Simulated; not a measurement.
SiO₂

Input

```
crystal:
  lattice:
    - [0.0, 4.7167919478, 7.3656044906]
    - [2.3571954337, 0.0, 7.3656044906]
    - [2.3571954337, 4.749587699, 0.0512128869]
  atoms:
    - { symbol: Si, position: [0.5631505054, 0.5631505054, 0.9368494946] }
    - { symbol: Si, position: [0.3131505054, 0.3131505054, 0.6868494946] }
    - { symbol: Si, position: [0.6868494946, 0.6868494946, 0.3131505054] }
    - { symbol: Si, position: [0.9368494946, 0.9368494946, 0.5631505054] }
    - { symbol: O, position: [0.625, 0.125, 0.625] }
    - { symbol: O, position: [0.625, 0.625, 0.125] }
    - { symbol: O, position: [0.625, 0.625, 0.625] }
    - { symbol: O, position: [0.125, 0.625, 0.625] }
    - { symbol: O, position: [0.186221437, 0.813778563, 0.186221437] }
    - { symbol: O, position: [0.813778563, 0.186221437, 0.813778563] }
    - { symbol: O, position: [0.436221437, 0.063778563, 0.436221437] }
    - { symbol: O, position: [0.063778563, 0.436221437, 0.063778563] }
basis:
  ecutwfc: 500
kpoints:
  mp_grid: { grid: [6, 6, 6] }
hamiltonian:
  xc: r2scan
scf:
  occupations: { method: gaussian, width: 0.02 }
output:
  forces: true
  stress: true
  eigenvalues: true
  write_density: true
  write_potential: true
  elf: true
  volumetric_format: npy
relax:
  adjacent_minimum: "off"
  f_tol: 0.008
  max_steps: 40
```

Launched as:

```sh
dft run input.yaml --threads 2 --pin off --max-ram 5120MiB --backend cpu --events-out ev --progress --plain --runs-dir out
```

Below, planes, directions and counts refer to the conventional cell (a = 4.71 Å, b = 5.27 Å, c = 7.68 Å, α = 82.34°, β = 72.76°, γ = 63.85°).

The fields are those of the run's last geometry, not of the input's.

Space group P-1; a cell that goes back to a database of computed crystals (as listed there, or changed since), not necessarily the ambient phase.

These are results of DFT r2SCAN, scalar-relativistic, plane waves, PAW, not measurements.

The density is the valence pseudo-density of a PAW calculation; it isn't the true density close to the nuclei.

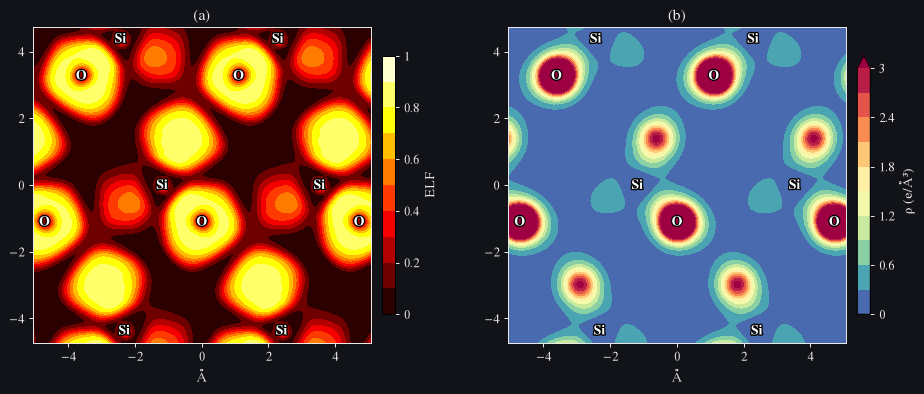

Figure 1. (a) ELF; (b) valence pseudo-density on the (011̄) plane of the conventional cell.

### Describe what can be read from this map.

- The plane passes through Si and O nuclei.
- Atoms just off the plane (O, 0.5 Å away) can leave unmarked features too.
- Si–O (1.61 Å): the density is about 1.3 e/Å³ at the midpoint; the ELF peaks at about 0.85 between the atoms: a polar covalent bond.
- Between the atoms the lowest density in this plane is 0.008 e/Å³.
- The ELF also peaks beside O, away from the bonds: lone-pair regions.

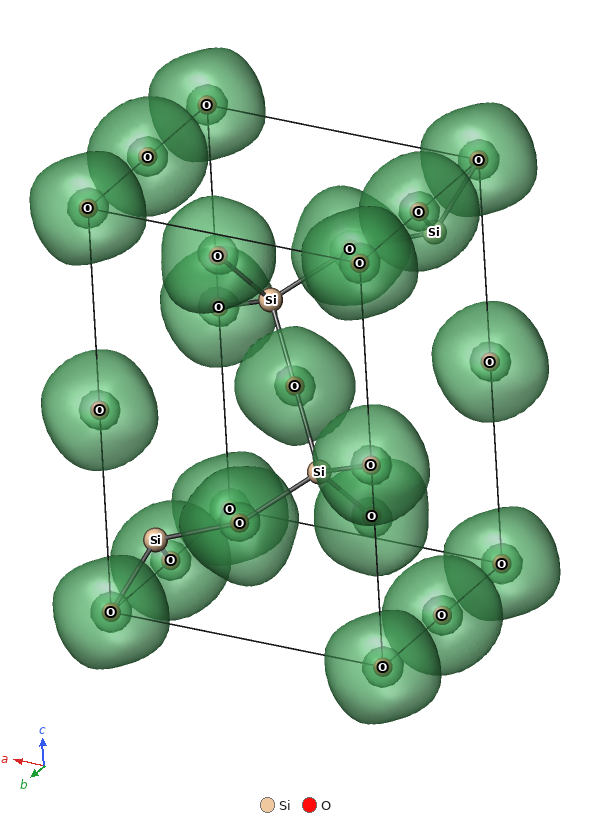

Figure 2. Isosurface of the electron localisation function at 0.65 (green), seen at an oblique angle. Only the valence region is drawn (cores and ρ < 0.01 e/Å³ removed). Sticks mark near contacts.

### Describe the localisation domains.

At this value the surface marks out eight regions on O in which the atom's valence shell and bonds are merged, counted in one cell of 12 atoms. Any copies at cell faces, edges or corners count once.


Si–O (1.60 Å): the ELF peaks at about 0.85 between the atoms: a short, strongly polar bond.

### Does the calculation make it a metal, or give it a gap?

It is gapped, with a Kohn–Sham gap of 6.4 eV on the k-point mesh (the band edges may lie off the mesh, which would make the gap smaller).

Time and hardware: the r2SCAN relaxation behind this (12 atoms in its input) took 5.5 min of wall time on 2 threads of Arm Neoverse V1, with a peak memory of 1.8 GiB. The host was shared with other jobs. The program was a development build.
